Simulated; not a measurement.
Given this structure:

```
Li Hg
1.0
     3.31987    0.00000    0.00000
     0.00000    3.31987    0.00000
     0.00000    0.00000    3.28700
Li Hg
1 1
Direct
  0.00000 0.00000 0.00000
  0.50000 0.50000 0.50000
```

> What would you see if this were drawn?

Formula: LiHg. Strictly the space group is P4/mmm (No. 123, within 0.01 Å). It is a distorted form of a primitive cubic structure, space group Pm-3m (No. 221) within 0.25 Å: caesium chloride (CsCl, B2) type. In the cell are 1 Li, 1 Hg, which makes 1 formula unit. Each Li has eight Hg in a cubic arrangement at 2.87 Å. Each Hg is bonded to eight Li in a cubic arrangement at 2.87 Å. The bonds build a three-dimensional framework.

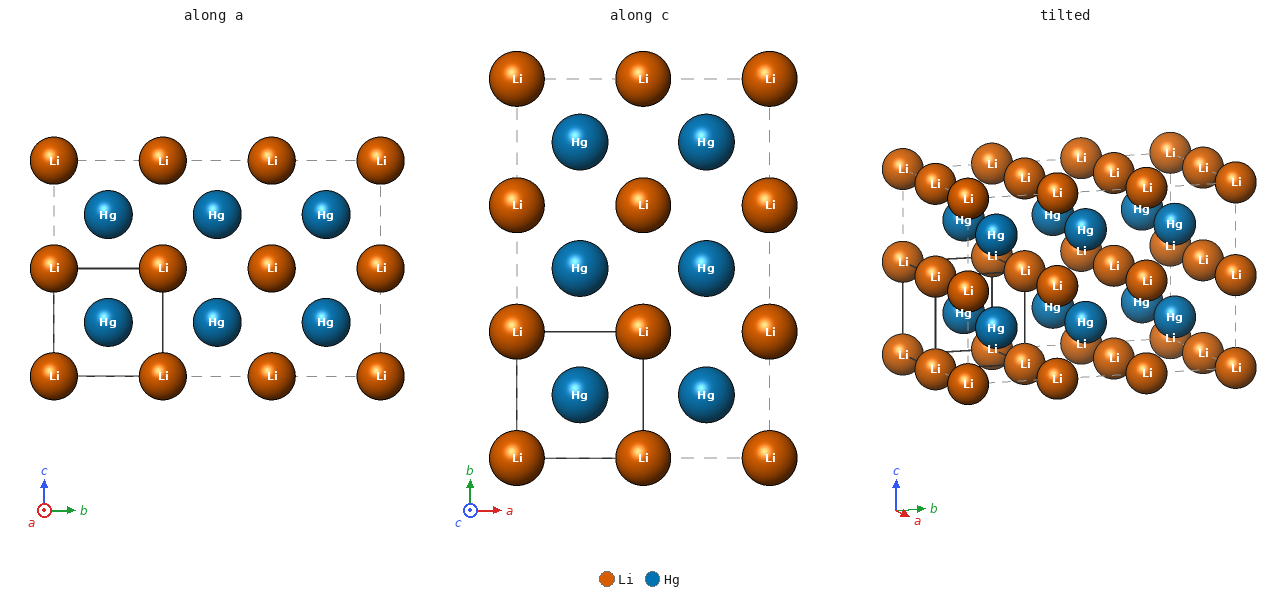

Structure drawing (spheres-only), viewed along the a axis, along the c axis and slightly off an axis. The solid box is one unit cell, and 2×3×2 cells are shown. Colours: lithium orange, mercury blue.

The model was built from a structure as deposited in the Crystallography Open Database. The cell was then strained or its atoms displaced on purpose. It went into a calculation with the program.

The run behind this (2 atoms in its input) took 10 s on one thread of Intel Xeon Platinum 8488C (Sapphire Rapids), with a peak memory of 0.52 GiB. Launch command: `dft run input.yaml --threads 1 --pin off --max-ram 3072MiB --backend cpu --events-out ev --progress --plain --runs-dir out`. The host was shared with other jobs. The program was a development build.
